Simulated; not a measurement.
**Ti: density, localisation and related maps**

```
CELL_PARAMETERS angstrom
2.89438 0.00000 0.00000
0.00000 5.16590 0.00000
0.00000 0.00000 4.65063
ATOMIC_POSITIONS crystal
Ti 0.00000 0.33333 0.25000
Ti 0.50000 0.83333 0.25000
Ti 0.50000 0.16667 0.75000
Ti 0.00000 0.66667 0.75000
```

Space group Cmcm; changed on purpose from its base cell (strain -0.0150 x Voigt [1, -1, 0, 0, 0, 0], atoms carried along); computed without spin polarisation.

Level of theory: DFT PBE, scalar-relativistic, plane waves, PAW.

The density is the valence pseudo-density of a PAW calculation; it isn't the true density close to the nuclei.

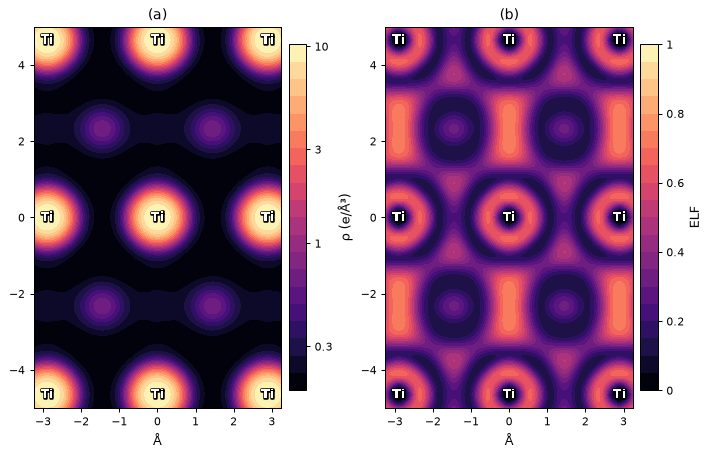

Figure 1. (a) valence charge density (pseudo); (b) electron localisation function on the (010) plane of the conventional cell.

**Interpret the plot.**

- The section cuts through Ti sites.
- Atoms just off the plane (Ti, 0.9 Å away) can leave unmarked features too.
- Ti–Ti (2.89 Å): ρ at the midpoint is about 0.19 e/Å³; the ELF is about 0.25 at the midpoint; no localised pair shows between them.
- Between the atoms the lowest density in this plane is 0.18 e/Å³.
- The ELF has a maximum of about 0.75 in the space between the atoms, on no atom or two-centre bond.
- The features right at Ti lie inside the PAW spheres, where the map follows smoothed inner orbitals and isn't to be read closely.

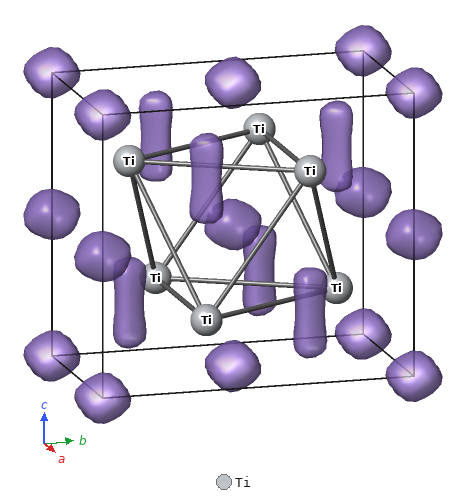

Figure 2. Isosurface of the ELF at 0.65 (purple), seen slightly off an axis. Only the valence region is drawn (cores and ρ < 0.01 e/Å³ removed). Sticks mark near contacts.

**Where are the electrons localised?**

At this value the surface marks out eight pockets between the atoms, centred on no nucleus (multi-centre or interstitial), counted in one cell of 4 atoms. Regions shared between cells count once. There are no localised bonds or lone pairs at this value. Along the contacts the grid gives the following. Ti–Ti (2.87 Å): the ELF is about 0.20 at the midpoint; no shared electron pair shows on this line. Ti–Ti (2.96 Å): the ELF is about 0.25 at the midpoint: no localised pair shows between them.

**Does the calculation make it a metal, or give it a gap?**

It has no gap at the Fermi level at this level of theory.

Run time: the PBE single point behind this (2 atoms in its input) needed 44 s of wall time on one thread of Arm Neoverse V1, with a peak memory of 0.8 GiB. The command was `dft run input.yaml --threads 1 --pin off --max-ram 2560MiB --backend cpu --events-out ev --progress --plain --runs-dir out`. The host was shared, so the time is rough. The program was a development build.
